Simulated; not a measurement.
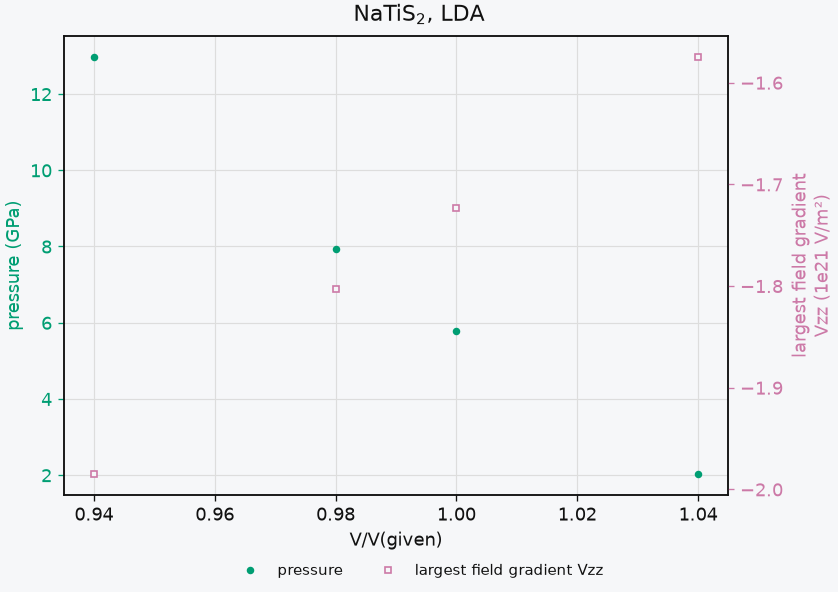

The plot gives the computed pressure and largest field gradient Vzz against V/V(given) for NaTiS₂, space group R-3m (No. 166).

Cell as given: a = 7.146 Å, b = 7.146 Å, c = 7.146 Å, α = 28.09°, β = 28.09°, γ = 28.09°; 4 atoms.

Computed with an electronic-structure code: periodic Kohn-Sham DFT of a crystal at fixed atoms, scaled to the stated factor times the given cell; pressure positive in compression. Level: LDA.

method frozen-core PAW; relativity scalar; k mesh 11×11×11; occupations Fermi–Dirac; smearing width 0.08 eV; wave cutoff 420 eV; PAW set soft_2.

V(given) is 17.87 Å³/atom.

The point at V/V(given) 1.01 is left out of the plot. What does the calculation give there?

| V/V(given) | pressure (GPa) | largest field gradient Vzz (1e21 V/m²) |
| --- | --- | --- |
| 1.01 | 4.8 | −1.683 |

Note: PAW files made with PBE; no gap: field gradients move with the k mesh; the volumes run don't bracket the minimum of the energy, so any equilibrium value is extrapolated; the atomic fractions, and in a volume scan the shape, are frozen while scaling, which makes layered, chain and framework solids too stiff.

Cost: 5 timed runs behind this (inputs of 4 atoms) took 12 to 47 s of wall time each (median 13 s), on one thread of Arm Neoverse V1. Launch command: `dft run input.yaml --threads 1 --pin off --max-ram 4096MiB --backend cpu --events-out ev --progress --plain --runs-dir out`. The hosts were shared with other jobs. The program was a development build.
